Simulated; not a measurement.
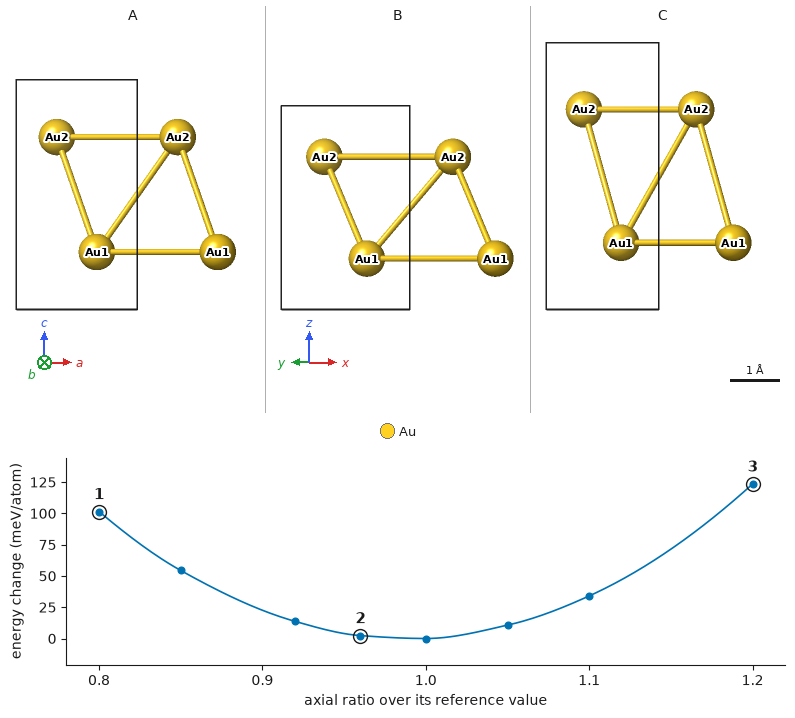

A scan of solid Au (Cmcm): the ratio of the cell's length along z to its lengths across, counted as 1 for the reference, is changed at fixed volume (a c/a path), with the atoms kept at their fractional coordinates. x, y and z are the Cartesian axes of the input. The frames are shuffled; the numbered points of the plot belong to them. Style: ball-and-stick. Shown: the cell of the calculation, repeated 2 × 3 × 1 with one cell outlined, along the b axis.

Theory: DFT r2SCAN, scalar-relativistic, plane waves, PAW. Set-up: plane-wave cutoff 500 eV; k-point mesh 22 × 22 × 12; occupations gaussian; smearing width 0.15 eV; no spin polarisation. Energies (free energies at the smearing named) are counted from the cell as listed in its source, which wasn't relaxed.

### Match the frames to the points.

Point 1 is frame B (the relative ratio 0.80, 101.5 meV/atom); 2 is frame A (the relative ratio 0.96, 2.3 meV/atom); 3 is frame C (the relative ratio 1.20, 123.5 meV/atom). Of the computed points the lowest is at the relative ratio 1.00, 0.0 meV/atom. The end points stand at 101.5 meV/atom (0.80) and 123.5 meV/atom (1.20). The distortion keeps the space group Cmcm. At the relative ratio 0.80 the cell of the drawing goes a 2.920 → 3.145 Å, b 2.920 → 3.145 Å, c 4.893 → 4.217 Å.

Cost: 7 of the runs behind this (r2SCAN single point; inputs of 2 atoms) took 78 to 92 s of wall time each (median 87 s), on one thread of Intel Xeon Platinum 8259CL (Skylake/Cascade Lake). Launch command: `dft run input.yaml --threads 1 --pin off --max-ram 2560MiB --backend cpu --events-out ev --progress --plain --runs-dir out`. The hosts were shared with other jobs. The program was a development build.
